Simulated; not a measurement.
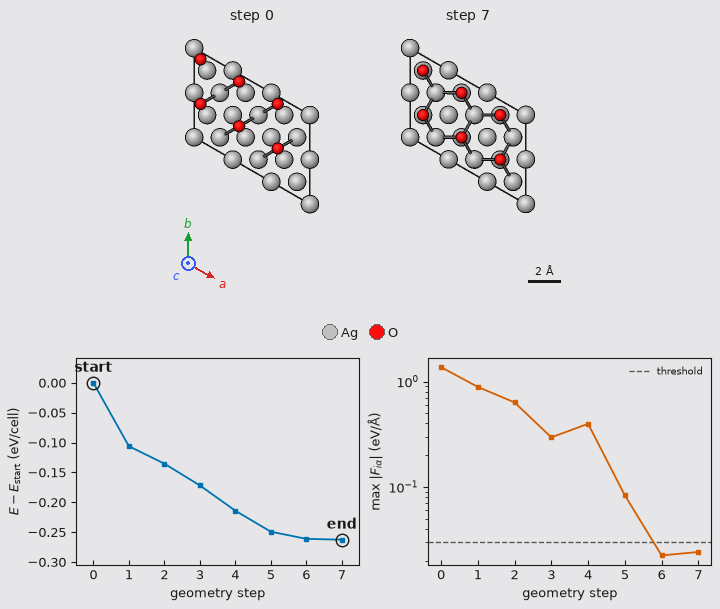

First and last geometry of a constrained relaxation of a slab of composition Ag4O (cut from the Fm-3m phase), with the history of the run. Style: ball-and-stick. Shown: the 3 × 2 repeat of the cell, outlined in the plane, without the vacuum, along the c axis.

Case: O put at a bridge Ag-Ag site. The slab is the (1 1 1) face of Ag with O on it. 2 atoms are held fixed.

These are results of DFT PBEsol, scalar-relativistic, plane waves, PAW, not measurements. (plane-wave cutoff 420 eV; k-point mesh 12 × 12 × 1; occupations gaussian; smearing width 0.1 eV; no spin polarisation; dipole correction; atoms relaxed in a fixed cell; force threshold 0.03 eV/Å; at most 70 steps)

> Did the run converge, and what did it change?

It converged. The energy falls by 0.263 eV per cell of the calculation in 7 geometry steps. Largest force component: 1.4 eV/Å at the start, 0.024 eV/Å at the end. The O atom moves most: 0.87 Å at 72° to the normal (−c side). By element the largest moves are O 0.87 Å, Ag 0.02 Å. The lattice vectors keep their values. Among the contacts that change: Ag–O 2.932 → 2.084 Å, Ag–Ag 2.838 → 2.862 Å, Ag–O 2.119 → 2.100 Å, Ag–Ag 2.848 → 2.835 Å. New near contacts form, among them: Ag–O (2.93 → 2.08 Å).

```
step  E − E(0), meV/atom  largest force component, eV/Å
   0                0.00                         1.3675
   1              -21.20                         0.8889
   2              -27.05                         0.6337
   3              -34.33                         0.2955
   4              -42.79                         0.3973
   5              -49.82                         0.0833
   6              -52.20                         0.0225
   7              -52.51                         0.0242
```

Limits of the set-up: the periodic images lie only 2.9 Å apart, so the values are limited by the cell's size.

Time and hardware: the PBEsol relaxation behind this (5 atoms in its input) took 2.7 min (wall time) on 2 threads of Arm Neoverse V1, with a peak memory of 0.6 GiB. Command: `dft run input.yaml --threads 2 --pin off --max-ram 5120MiB --backend cpu --events-out ev --progress --plain --runs-dir out`. The host was shared, and the program was a development build.
